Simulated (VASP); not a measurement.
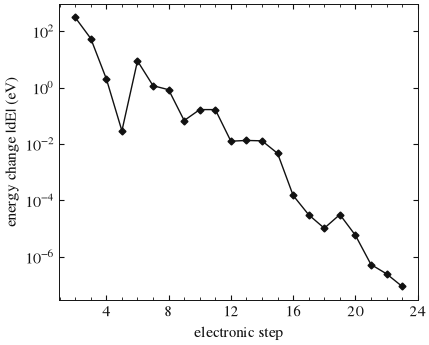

The plot shows the electronic steps of a calculation: energy change |dE|.

KCaF₃ (5 atoms in the cell), run with VASP.

INCAR
```
ENCUT = 520.000000
SIGMA = 0.020000
EDIFF = 1.00e-07
GGA = PE
PREC = Accurate
IBRION = -1
ISIF = 2
ISMEAR = -1
NBANDS = 28
NSW = 0
LASPH = .TRUE.
LCHARG = .FALSE.
LWAVE = .FALSE.
LREAL = .FALSE.
NELM = 71
```

KPOINTS
```
KPOINTS created by Atomic Simulation Environment
0
Gamma
3 3 3
0 0 0
```

POSCAR
```
K  Ca F
 1.0000000000000000
     7.9436799999999996    0.0000000000000000    0.0000000000000000
     0.0000000000000000    8.3450799999999994    0.0000000000000000
     0.0000000000000000    0.0000000000000000    8.3450799999999994
 K   Ca  F
   1   1   3
Cartesian
  3.9718399999999998  4.1725399999999988  4.1725399999999988
  0.0000000000000000  0.0000000000000000  0.0000000000000000
  0.0000000000000000  4.1725399999999988  0.0000000000000000
  0.0000000000000000  0.0000000000000000  4.1725399999999988
  3.9718399999999998  0.0000000000000000  0.0000000000000000
```

Q: Did the calculation converge?

A: The run converged; it took 23 steps. The energy change falls unevenly and jumps up by a factor of two or more 3 times on the way down, most sharply at step 6 (by a factor of about 300). The jump at step 6 comes where the charge density, held fixed for the first 5 steps, starts to be updated.

Q: Read the energy change at the first and at the last step drawn.

A: It starts near 300 and ends near 9 × 10⁻⁸ eV.

Q: Is anything amiss with this input?

A: The input holds a fault (cell typed in bohr). The SCF closed all the same, which doesn't make the results meaningful for the real system.

The VASP run behind this (5 atoms in its input) took 3.1 min (wall time) on one MPI rank of Intel Xeon Platinum 8488C. Command: `mpirun -np 1 vasp_std`. The host was shared with other jobs, which can slow a run.
